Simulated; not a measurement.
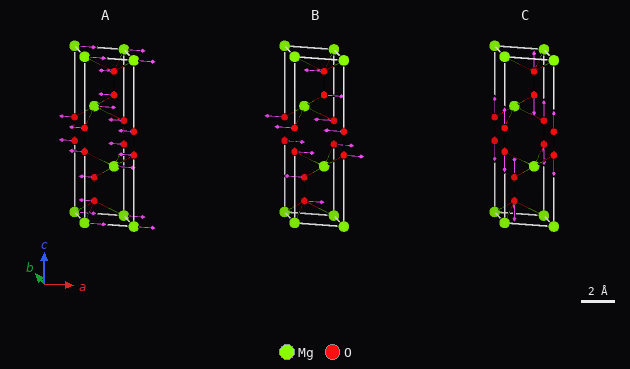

Three optical modes of solid MgO2 at the zone centre, in no order (one member of each degenerate set). The pink arrows are the displacements of the atoms (eigenvector over the root of the mass), of arbitrary overall length and sign. Style: ball-and-stick. Shown: the conventional cell (3 times the calculation's cell), slightly off an axis. Lengths and directions refer to the drawn axes.

Theory: DFT PBEsol, scalar-relativistic, plane waves, PAW. (plane-wave cutoff 420 eV; k-point mesh 12 × 12 × 12; occupations gaussian; smearing width 0.05 eV; no spin polarisation)

Frequencies are those without the non-analytic (LO–TO) term.

> Order them from the lowest to the highest frequency (imaginary ones first).

B (311 cm⁻¹), A (382 cm⁻¹), C (885 cm⁻¹). B, E_g: The Mg atoms stay at rest; all motion is along a; atoms of one kind move against one another, with no net shift of their sublattice. A, E_u: The Mg sublattice moves against the O sublattice, along a; the kinetic energy is shared as Mg 57 %, O 43 %. C, A₁g: The Mg atoms stay at rest; all motion is along c; atoms of one kind move against one another, with no net shift of their sublattice; it stretches short O–O bonds (1.49 Å).

The PBEsol phonon run behind this took 24 s on 2 threads of Intel Xeon Platinum 8259CL (Skylake/Cascade Lake), with a peak memory of 0.61 GiB. The command was `dft run input.yaml --threads 2 --pin off --max-ram 5120MiB --backend cpu --events-out ev --progress --plain --runs-dir out`. The host was shared, and the program was a development build.
